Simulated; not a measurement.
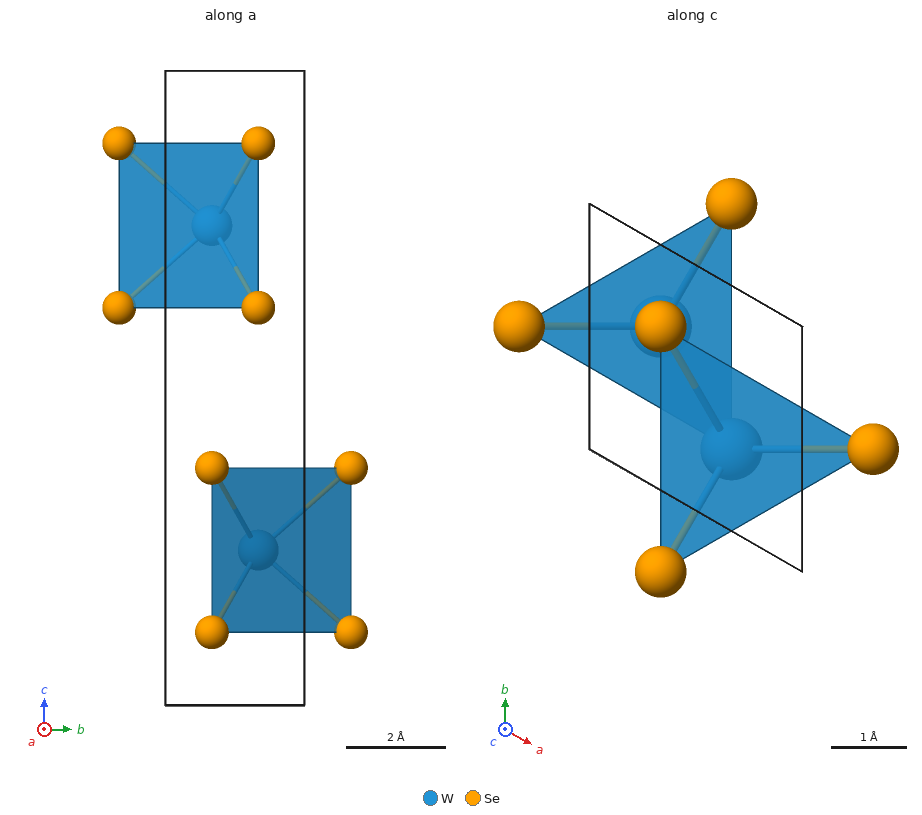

The figure gives a polyhedral picture of the atoms, viewed along the a axis and along the c axis. The lines enclose the conventional unit cell; boundary atoms appear with their images. A few atoms beyond the faces are included.

WSe2, space group P-3m1 (No. 164), a = 3.27 Å, b = 3.27 Å, c = 12.92 Å, α = 90.00°, β = 90.00°, γ = 120.00°.

Run with DFT PBEsol, scalar-relativistic, plane waves, PAW and these settings: E_cut = 420 eV, k-points about 0.25 Å⁻¹ apart, Gaussian smearing of 0.05 eV, no spin polarisation.

What is the band gap, if any?

Answer. A semiconductor at this level, with a gap of 1.00 eV on the k-mesh (the true edges may lie between mesh points, so the gap can be somewhat smaller).

State the hydrostatic pressure.

Answer. The computed pressure is 0.3 GPa (compressed: it would expand).

Origin of the cell: a structure as deposited in the Crystallography Open Database. The crystal was then opened or pressed together across a cut. It was the input of a calculation with the program.

Time and hardware: the PBEsol single point behind this (6 atoms in its input) needed 4.2 s of wall time on 2 threads of AMD EPYC 7R43 (Zen 3), with a peak memory of 0.53 GiB. The host was shared with other jobs. The program was a development build.
